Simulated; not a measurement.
System: Ge (space group Cmcm).

Calculation: plane-wave DFT, no spin polarisation; energies at scaled volumes of the given cell, shape and fractions fixed, counted from the fit's minimum, third-order Birch-Murnaghan fit. All runs: no spin polarisation.

```csv
setting,value
k mesh,6×6×4
occupations,Fermi–Dirac
smearing width,0.05 eV
potentials,built-in PAW
wave cutoff,420 eV
density cutoff,1680 eV
```

Describe the result: the energy against volume, with one curve for each functional. The cases: PBE0; HSE06.

The fitted equilibrium volumes, smallest first, are PBE0 18.414, HSE06 18.482 Å³/atom. The fitted bulk moduli, smallest first, are HSE06 78.9, PBE0 81.1 GPa.

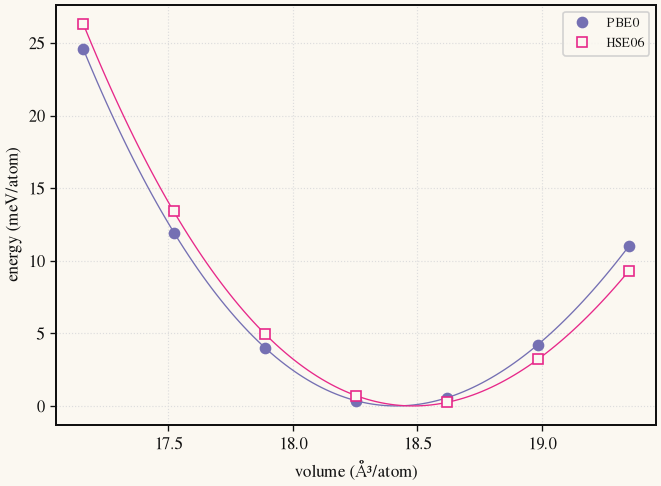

Note: the atomic fractions, and in a volume scan the shape, are frozen while scaling, which makes layered, chain and framework solids too stiff.

Timing: 16 timed runs behind this (inputs of 2 atoms) needed 15 s to 4.4 min of wall time each (median 33 s), on 2 threads of AMD EPYC 7R13 (Zen 3) or Intel Xeon at 2.7 GHz, plus one NVIDIA H100 GPU for 7 of the runs. The hosts were shared, and the program was a development build.
